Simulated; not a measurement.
## Electronic structure of N in real space

Input file:

```
crystal:
  lattice:
    - [-3.5269202438, 0.0, 0.0]
    - [-1.7634601219, -3.0544025283, 0.0]
    - [-0.4408650305, 0.7636006321, 13.9505029787]
  atoms:
    - { symbol: "N", position: [0.1094844246, 0.557182242, 0.8953956348] }
    - { symbol: "N", position: [0.2317963495, 0.4348703171, 0.4061479353] }
    - { symbol: "N", position: [0.129090505, 0.5375761617, 0.8169713135] }
    - { symbol: "N", position: [0.2514024298, 0.4152642368, 0.327723614] }
    - { symbol: "N", position: [0.6262856453, 0.707047688, 0.1615240855] }
    - { symbol: "N", position: [0.5039737204, 0.8293596129, 0.650771785] }
    - { symbol: "N", position: [0.6458917256, 0.6874416077, 0.0830997643] }
    - { symbol: "N", position: [0.5235798007, 0.8097535326, 0.5723474638] }
basis:
  ecutwfc: 520.0
kpoints:
  mp_grid: { grid: [7, 7, 2] }
hamiltonian:
  xc: lda
scf:
  occupations: { method: gaussian, width: 0.05 }
output:
  forces: true
  stress: true
  eigenvalues: true
  write_density: true
  write_potential: true
  elf: true
  volumetric_format: npy
```

Run with:

```sh
dft run input.yaml --threads 2 --pin off --max-ram 4096MiB --backend cpu --events-out ev --progress --plain --runs-dir out
```

Below, planes, directions and counts refer to the conventional cell (a = 3.53 Å, b = 3.53 Å, c = 13.98 Å, α = 88.19°, β = 86.38°, γ = 60.00°).

Space group P-1; a cell that goes back to a database of computed crystals (as listed there, or changed since), not necessarily the ambient phase.

Computed with DFT LDA, scalar-relativistic, plane waves, PAW.

In a PAW calculation such maps are meaningful between the atoms, not at the nuclei.

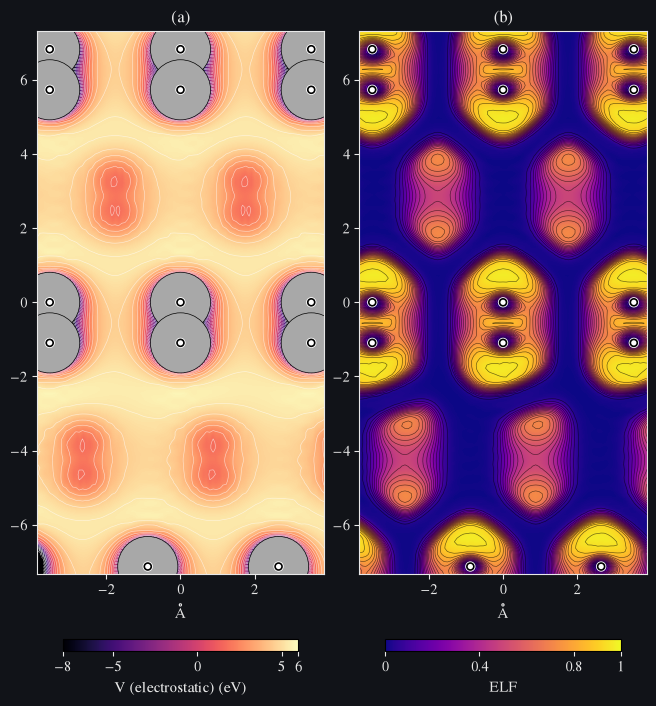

Figure 1. (a) electrostatic potential energy of an electron; (b) ELF on the (010) plane of the conventional cell. Circles mark the nuclei in the plane (N). Grey discs cover the atomic cores in the potential map.

Read the bonding off the picture.

The plane passes through N nuclei.
N–N (1.09 Å): the ELF peaks at about 0.85 between the atoms (inside overlapping PAW spheres, so only a guide) (a short, multiple covalent bond).
The ELF also peaks beside N, away from the bonds: lone-pair regions.
Outside the cores the potential energy rises away from the atoms and is highest about 1.4 Å from the nearest atoms; its zero is arbitrary.

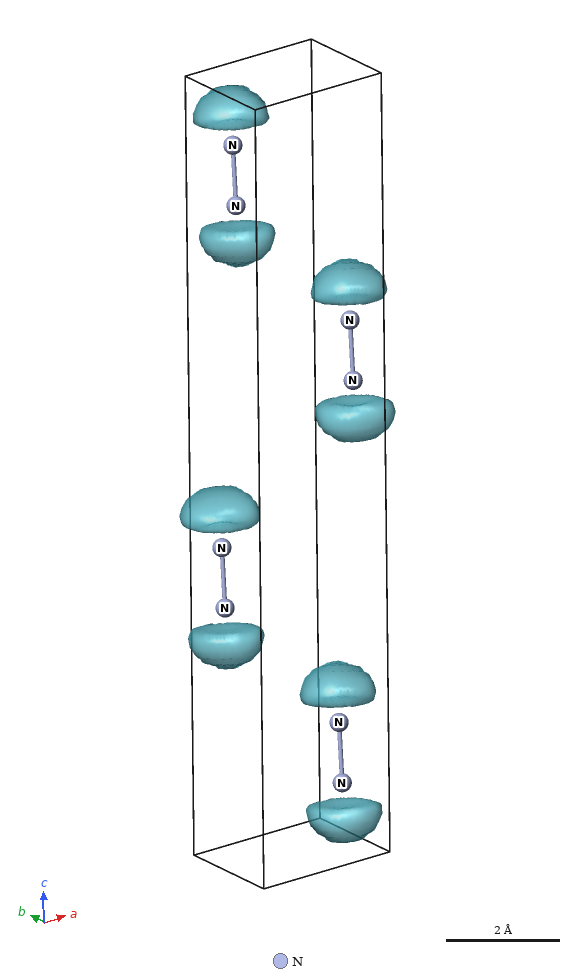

Figure 2. Isosurface of the ELF at 0.9 (cyan), seen slightly off an axis. Core shells and regions of very low density are left out. Sticks mark near contacts.

What do the ELF domains correspond to?

The ELF exceeds this value in eight lobes on N, pointing away from the bonds (lone pairs), counted in one cell of 8 atoms. Regions shared between cells count once.

Does the calculation give a band gap?

It is gapped, with a Kohn–Sham gap of 6.4 eV at the computed k-points, an upper bound to the gap of this method.

Run time: the LDA single point behind this (8 atoms in its input) took 10 s of wall time on 2 threads of Intel Xeon Platinum 8259CL (Skylake/Cascade Lake), with a peak memory of 0.57 GiB. The host was shared, so the time is rough. The program was a development build.
